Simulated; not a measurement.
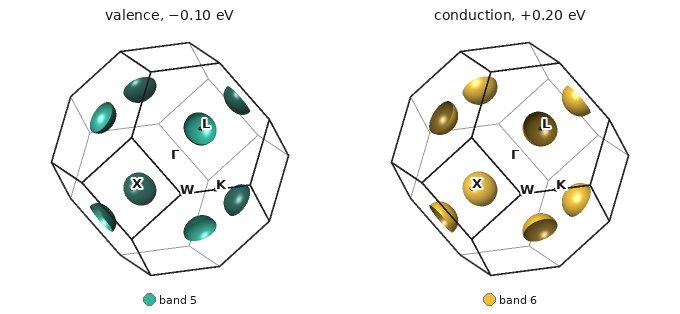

CsH (Fm-3m): constant-energy surfaces at both band edges (energies from each edge).

Level of theory: DFT PBE, scalar-relativistic, plane waves, PAW; levels and slopes on a dense k mesh at the converged density. No spin polarisation. The levels come from a k mesh of 32×32×32 points. Cell and positions as given, without relaxation.

Masses come from a second pass at points close to the extrema; at the energies drawn a band may no longer be parabolic.

> Is the gap direct or indirect, and how large does the calculation make it?

The gap is direct, 2.33 eV at this level of theory, which underestimates gaps and can reorder valleys that lie close.

> Give the valleys and their effective masses.

Valence band (extrema up to 0.10 eV from the edge): four equivalent maxima at L, principal masses 0.52, 0.90 and 0.90 mₑ. Band 5 forms the valence edge.
Conduction band (extrema up to 0.20 eV from the edge): four equivalent minima at L, principal masses 0.39, 0.51 and 0.51 mₑ. Band 6 forms the conduction edge.

Spin-orbit coupling, left out here, can change the gap, its kind, the place of the band edges and the masses, since the compound holds Cs.

Cost: 24 s on 1 thread of Arm Neoverse V2, with other jobs on the host, peak memory 0.59 GiB.
